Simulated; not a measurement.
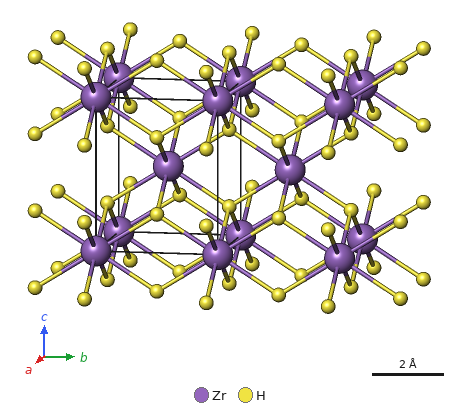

This is the input geometry for a relaxation of a crystal of ZrH2 (a generated structure, set up in I4/mmm). Style: ball-and-stick. Shown: the conventional cell (2 times the calculation's cell), repeated 1 × 2 × 1 with one cell outlined, slightly off an axis. Lengths and directions refer to the drawn axes.

Case: Ti → Zr on all its sites, cell and atoms relaxed.

Level of theory: DFT PBE, scalar-relativistic, plane waves, PAW.

The input:
```yaml
crystal:
  lattice:
    - [-1.7643005711, 1.7643005711, 2.2177660257]
    - [1.7643005711, -1.7643005711, 2.2177660257]
    - [1.7643005711, 1.7643005711, -2.2177660257]
  atoms:
    - { symbol: Zr, position: [0.0, 0.0, 0.0] }
    - { symbol: H, position: [0.25, 0.75, 0.5] }
    - { symbol: H, position: [0.75, 0.25, 0.5] }
basis:
  ecutwfc: 420
kpoints:
  mp_grid: { grid: [16, 16, 16] }
hamiltonian:
  xc: pbe
scf:
  occupations: { method: gaussian, width: 0.1 }
output:
  forces: true
  stress: true
  eigenvalues: true
relax:
  adjacent_minimum: "off"
  f_tol: 0.01
  max_steps: 60
  cell: { stress_tol: 0.1 }
```

Q: Predict the outcome.

A: After 1 accepted move (2 points after the start) the energy has fallen by 0.2 meV per cell of the calculation. All forces vanish by symmetry, so only the cell relaxes. The pressure goes from −0.01 to 0.01 GPa. The SCF was repeated once at an unchanged geometry on a basis and grid sized afresh for the cell, which shifted the energy by less than 0.05 meV per cell of the calculation at most. No atom moves by more than 0.005 Å relative to the cell. The drawn cell changes as follows: a = b 3.529 → 3.536 Å (+0.2 %), c 4.436 → 4.412 Å (−0.5 %); the volume changes by −0.1 %. The space group stays I4/mmm (No. 139).

Step by step:

```json
{"step": "0", "E − E(0), meV/atom": "0.00", "pressure, GPa": "-0.01", "volume, Å³/atom": "9.204", "note": ""}
{"step": "1", "E − E(0), meV/atom": "-0.06", "pressure, GPa": "0.01", "volume, Å³/atom": "9.196", "note": ""}
{"step": "2", "E − E(0), meV/atom": "-0.05", "pressure, GPa": "0.01", "volume, Å³/atom": "9.196", "note": "same geometry, new basis"}
```

Timing: the PBE cell relaxation behind this (3 atoms in its input) took 6.4 s on one thread (processor not recorded). The program was a development build.
